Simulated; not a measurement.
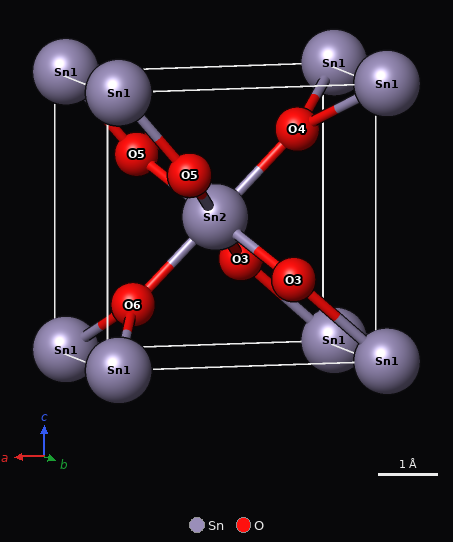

Fig. 1: The input geometry of run 1 (ball-and-stick view of the cell of the calculation, set on other vectors, seen at an oblique angle; atoms are numbered from 1 in the order of the input). An atom can appear more than once, as a periodic image. Near neighbours in the periodic cell (some may lie outside the picture): Sn has 6 O at 1.92 to 2.21 Å; O has 3 Sn at 1.92 to 2.21 Å.

## SnO2: one change and its effect

System: SnO2 (6 atoms in the cell).
Method of run 1: DFT r2SCAN, scalar-relativistic, plane waves, PAW, no spin polarisation.

The structure derives from an entry of the Crystallography Open Database. Text and figures count atoms from 1; the logs count them from 0 in places.

The input, run 1:
```yaml
crystal:
  lattice:
    - [4.7602164758, 0.0, 0.0]
    - [0.0, 4.7602164758, 0.0]
    - [0.0, 0.0, 3.2005650987]
  atoms:
    - { symbol: Sn, position: [-0.042014896, 0.0, 0.0] }
    - { symbol: Sn, position: [0.5, 0.5, 0.5] }
    - { symbol: O, position: [0.3058934984, 0.3058934984, 0.0] }
    - { symbol: O, position: [0.1941065016, 0.8058934984, 0.5] }
    - { symbol: O, position: [0.6941065016, 0.6941065016, 0.0] }
    - { symbol: O, position: [0.8058934984, 0.1941065016, 0.5] }
basis:
  ecutwfc: 500
kpoints:
  mp_grid: { grid: [6, 6, 8] }
hamiltonian:
  xc: r2scan
scf:
  occupations: { method: gaussian, width: 0.05 }
output:
  forces: true
  stress: true
  eigenvalues: true
```

Launched with:
```bash
dft run input.yaml --threads 2 --pin off --max-ram 5120MiB --backend cpu --events-out ev --progress --plain --runs-dir out
```

Hardware: 2 threads of Arm Neoverse V2, 24 GiB of memory available, shared host.

Output, shortened to warnings, some set-up lines, iterations and results (run 1):
```
Basis set: ecut = 500 eV, 1867 PW (Γ), exchange–correlation on 144×144×96 points (64 copies of the dense FFT grid, shifted against one another)
Symmetry: 2 space group operations
k-points: 100 of 288 (time reversal used)
Initial density: superposition of atomic densities (neutral atoms: chi_scale 0, normalization atom), corrected by the library's trained network
[...]
SCF iter   1: F=—  HF=-14351.837322 eV  |F-HF|=—  |Δ(HF+E_count)|=         —  Δρ=1.05e-2  dr2=6.01e-2  dr2_τ=2.78e-1  ethr=1.77e-3  ⟨swp⟩=6.1  Hψ=13994  notcnv=0  defer=15
SCF iter   2: F=—  HF=-14351.941653 eV  |F-HF|=—  |Δ(HF+E_count)|=   1.04e-1  Δρ=6.21e-3  dr2=1.52e-2  dr2_τ=1.17e-3  ethr=1.16e-4  ⟨swp⟩=2.0  Hψ=6014  notcnv=0  defer=179
SCF iter   3: F=—  HF=-14351.941018 eV  |F-HF|=—  |Δ(HF+E_count)|=   6.34e-4  Δρ=1.68e-3  dr2=1.72e-3  dr2_τ=2.90e-4  ethr=2.93e-5  ⟨swp⟩=2.8  Hψ=4539  notcnv=0  defer=79
SCF iter   4: F=—  HF=-14351.940810 eV  |F-HF|=—  |Δ(HF+E_count)|=   2.08e-4  Δρ=6.24e-4  dr2=2.04e-4  dr2_τ=4.86e-5  ethr=3.31e-6  ⟨swp⟩=2.0  Hψ=4356  notcnv=0  defer=79
SCF iter   5: F=—  HF=-14351.940789 eV  |F-HF|=—  |Δ(HF+E_count)|=   2.16e-5  Δρ=1.43e-4  dr2=1.24e-5  dr2_τ=9.45e-7  ethr=3.91e-7  ⟨swp⟩=2.0  Hψ=4053  notcnv=0  defer=79
SCF iter   6: F=—  HF=-14351.940792 eV  |F-HF|=—  |Δ(HF+E_count)|=   3.90e-6  Δρ=5.41e-5  dr2=1.89e-6  dr2_τ=2.18e-7  ethr=2.39e-8  ⟨swp⟩=2.4  Hψ=4769  notcnv=0  defer=79
SCF iter   7: F=—  HF=-14351.940792 eV  |F-HF|=—  |Δ(HF+E_count)|=   3.28e-7  Δρ=1.64e-5  dr2=1.54e-7  dr2_τ=2.37e-8  ethr=3.64e-9  ⟨swp⟩=2.0  Hψ=4341  notcnv=0  defer=79
SCF iter   8: F=-14351.940792 eV  HF=-14351.940792 eV  |F-HF|=1.98e-8  |Δ(HF+E_count)|=   3.36e-8  Δρ=6.65e-6  dr2=3.53e-8  dr2_τ=2.11e-9  ethr=1.92e-10  ⟨swp⟩=9.3  Hψ=13110  …
SCF 1 converged in 8 iterations: F = -14351.940792 eV  dr2 = 3.53e-8
SCF converged after 8 iterations
Free energy (F): -14351.940792 eV
Harris-Foulkes:  -14351.940792 eV  (|F-HF|=1.98e-8)
Internal energy: -14351.940792 eV  (E = F + TS)
E sigma→0 (E₀):  -14351.940792 eV
Fermi energy:    9.898038 eV
--- Per-component energies (eV) ---
  E_band       = -166.395724
  E_kinetic    = 1086.520530
  E_local      = -2901.582541  (includes V_loc(G=0)·N_el)
  E_nonlocal   = 131.741920
  E_hartree    = 1508.970754
  E_xc         = -1036.023730
  E_vxc        = -622.966538  (∫ρ·V_xc dr)
  E_paw        = -8986.257780  (= ΣΔE_a)
  E_vpaw       = -917.380197  (= ΣTr[D̂ρ^β])
  E_aug_tail   = 0.003904  (compensation charges beyond the density's cutoff)
  E_vtau       = 39.321710  (kinetic-family band-sum trace: ∫τ·v_τ [+ j·A + Jᵃ·Aᵃ] dr)
  E_ewald      = -4156.656726
  E_core_change = 1.342876  (= ΣΔE_core)
  E_smearing   = -0.000000  (= −TS)
  E_closure    = 0.000000  (closes the sum)
  Σ components = -14351.940792   (vs F -14351.940792, Δ=0.00e0)
--- Forces (eV/Å), atoms counted from 1 ---
  atom   1  Sn     4.83607806     0.08786896     0.00000000
  atom   2  Sn    -1.92287180     0.00069444     0.00000000
  atom   3  O     -0.17304673    -0.36201006     0.00000000
  atom   4  O     -0.86471363     0.57414640     0.00000000
  atom   5  O     -0.94595457    -1.22643201     0.00000000
  atom   6  O     -0.92949743     0.92575232     0.00000000
  max |Σ_I F_I| component: 2.01e-5 eV/Å
--- Stress (GPa, compression-positive) ---
       -0.089801       2.603662       0.000000
        2.603661       4.626666       0.000000
        0.000000       0.000000       2.769818
  P = ⅓ Tr σ = 2.4356 GPa (24.356 kbar)
```

Run 2 used a changed input.

The two runs side by side:

| quantity | run 1 | run 2 |
| --- | --- | --- |
| outcome | converged | converged |
| free energy per atom (eV) | −2391.9901 | −2392.0338 |
| gap on the mesh (eV) | 1.41 | 1.66 |
| pressure (GPa) | 2.44 | 1.44 |
| largest force (eV/Å) | 4.837 | 3.254 |
| SCF iterations | 8 | 7 |
| irreducible k-points | 100 | 148 |
| plane waves at Γ | 1867 | 1867 |
| wall time (shared host) | 26 s | 36 s |

What was changed in the input?

The change (lines with − go, lines with + come):
```diff
-    - { symbol: Sn, position: [-0.042014896, 0.0, 0.0] }
+    - { symbol: Sn, position: [-0.021007448, 0.0, -0.0312444824] }
```

With the same functional and potentials, run 2 lies 43.7 meV per atom lower. The gap on the mesh goes from 1.41 to 1.66 eV. The pressure goes from 2.44 to 1.44 GPa. The largest force goes from 4.837 to 3.254 eV/Å. The SCF takes 7 iterations against 8. The irreducible k-points go from 100 to 148. On the same kind of shared host run 2 took about 1.4 times as long.

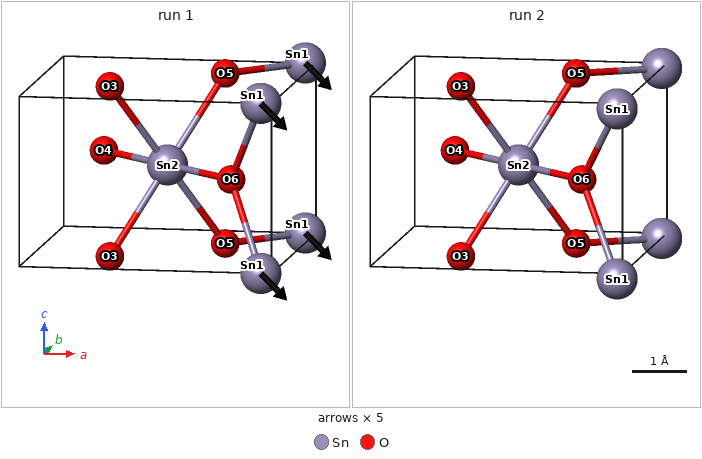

Fig. 2: The two input geometries at one scale (ball-and-stick view of the cell of the calculation, seen slightly off an axis). The black arrows on the first give the shifts of the atoms relative to the cell, magnified 5 times. The atom that moves furthest is Sn1 (0.14 Å). O stays in place. The cell doesn't change. Among the contacts that change: Sn1–O4 2.163 → 2.038 Å, Sn1–O6 1.985 → 2.103 Å, Sn1–O3 2.205 → 2.133 Å, Sn1–O5 1.923 → 1.992 Å.

Output, shortened to warnings, some set-up lines, iterations and results (run 2):
```
Basis set: ecut = 500 eV, 1867 PW (Γ), exchange–correlation on 144×144×96 points (64 copies of the dense FFT grid, shifted against one another)
Symmetry: 1 space group operations
k-points: 148 of 288 (time reversal used)
Initial density: superposition of atomic densities (neutral atoms: chi_scale 0, normalization atom), corrected by the library's trained network
[...]
SCF iter   1: F=—  HF=-14352.099187 eV  |F-HF|=—  |Δ(HF+E_count)|=         —  Δρ=1.03e-2  dr2=5.71e-2  dr2_τ=2.74e-1  ethr=1.77e-3  ⟨swp⟩=6.0  Hψ=20706  notcnv=0  defer=27
SCF iter   2: F=—  HF=-14352.203587 eV  |F-HF|=—  |Δ(HF+E_count)|=   1.04e-1  Δρ=6.14e-3  dr2=1.50e-2  dr2_τ=1.04e-3  ethr=1.10e-4  ⟨swp⟩=2.0  Hψ=8915  notcnv=0  defer=260
SCF iter   3: F=—  HF=-14352.202731 eV  |F-HF|=—  |Δ(HF+E_count)|=   8.56e-4  Δρ=1.10e-3  dr2=7.87e-4  dr2_τ=1.48e-4  ethr=2.88e-5  ⟨swp⟩=1.0  Hψ=4476  notcnv=0  defer=112
SCF iter   4: F=—  HF=-14352.202756 eV  |F-HF|=—  |Δ(HF+E_count)|=   2.45e-5  Δρ=4.92e-4  dr2=1.27e-4  dr2_τ=2.37e-5  ethr=1.51e-6  ⟨swp⟩=2.1  Hψ=6660  notcnv=0  defer=112
SCF iter   5: F=—  HF=-14352.202741 eV  |F-HF|=—  |Δ(HF+E_count)|=   1.54e-5  Δρ=1.18e-4  dr2=8.22e-6  dr2_τ=9.26e-7  ethr=2.43e-7  ⟨swp⟩=2.0  Hψ=6109  notcnv=0  defer=112
SCF iter   6: F=—  HF=-14352.202747 eV  |F-HF|=—  |Δ(HF+E_count)|=   6.93e-6  Δρ=4.11e-5  dr2=1.27e-6  dr2_τ=9.07e-8  ethr=1.58e-8  ⟨swp⟩=2.0  Hψ=6258  notcnv=0  defer=112
SCF iter   7: F=-14352.202747 eV  HF=-14352.202747 eV  |F-HF|=6.46e-8  |Δ(HF+E_count)|=   1.99e-7  Δρ=1.15e-5  dr2=9.75e-8  dr2_τ=9.96e-9  ethr=1.92e-10  ⟨swp⟩=8.0  Hψ=23657  …
SCF 1 converged in 7 iterations: F = -14352.202747 eV  dr2 = 9.75e-8
SCF converged after 7 iterations
Free energy (F): -14352.202747 eV
Harris-Foulkes:  -14352.202747 eV  (|F-HF|=6.46e-8)
Internal energy: -14352.202747 eV  (E = F + TS)
E sigma→0 (E₀):  -14352.202747 eV
Fermi energy:    9.798663 eV
--- Per-component energies (eV) ---
  E_band       = -165.536643
  E_kinetic    = 1086.269589
  E_local      = -2894.029061  (includes V_loc(G=0)·N_el)
  E_nonlocal   = 131.673642
  E_hartree    = 1505.794083
  E_xc         = -1035.942486
  E_vxc        = -622.858848  (∫ρ·V_xc dr)
  E_paw        = -8986.329072  (= ΣΔE_a)
  E_vpaw       = -917.502654  (= ΣTr[D̂ρ^β])
  E_aug_tail   = 0.003908  (compensation charges beyond the density's cutoff)
  E_vtau       = 39.312570  (kinetic-family band-sum trace: ∫τ·v_τ [+ j·A + Jᵃ·Aᵃ] dr)
  E_ewald      = -4160.986225
  E_core_change = 1.342876  (= ΣΔE_core)
  E_smearing   = -0.000000  (= −TS)
  E_closure    = 0.000000  (closes the sum)
  Σ components = -14352.202747   (vs F -14352.202747, Δ=0.00e0)
--- Forces (eV/Å), atoms counted from 1 ---
  atom   1  Sn     2.49878047    -0.16418397     2.07773558
  atom   2  Sn    -0.96979952    -0.00216828    -0.02034256
  atom   3  O     -0.17940788    -0.25965021    -0.06338857
  atom   4  O     -0.32789754     0.21360065    -0.64558552
  atom   5  O     -0.34097321    -0.43761251    -0.01091732
  atom   6  O     -0.68072144     0.65000353    -1.33753198
  max |Σ_I F_I| component: 3.04e-5 eV/Å
--- Stress (GPa, compression-positive) ---
        0.574061      -0.131092       0.897365
       -0.131092       1.774688      -1.628806
        0.897364      -1.628806       1.982610
  P = ⅓ Tr σ = 1.4438 GPa (14.438 kbar)
```
